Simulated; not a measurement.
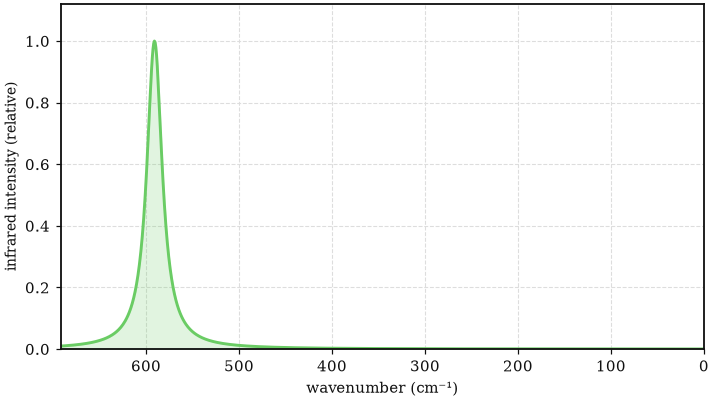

Plotted: infrared spectrum of the zone-centre phonons for Li₂Se, space group Fm-3m (No. 225). Lines are broadened by Lorentzians of 20 cm⁻¹ full width; the spectrum is scaled to its strongest line. These are zero-field (TO) frequencies; inactive modes don't show.

Structure:
```
CELL_PARAMETERS angstrom
0.00000 2.51582 2.51582
2.51582 0.00000 2.51582
2.51582 2.51582 0.00000
ATOMIC_POSITIONS crystal
Li 0.25000 0.25000 0.25000
Li 0.75000 0.75000 0.75000
Se 0.00000 0.00000 0.00000
```

Computed with an electronic-structure code: infrared-active and silent optical phonons at the zone centre of an insulator with atoms at rest in the given cell, intensity summed over the level, zero macroscopic field, imaginary frequencies are negative, field response on a mesh refined by the program; PAW. Level: PBE, no spin polarisation.

```csv
setting,value
wave cutoff,420 eV
k mesh,10×10×10
occupations,fixed
pressure,50 GPa
```

Question: Which are the strongest infrared lines?

Answer: The strongest infrared line is at 590.9 cm⁻¹, the only infrared-active level.

The PBE phonon run behind this took 2.1 min on one thread of Arm Neoverse N1. Command: `dft run input.yaml --threads 1 --pin off --max-ram 1228MiB --backend cpu --events-out ev --progress --plain --runs-dir out`. The host was shared with other jobs. The program was a development build.
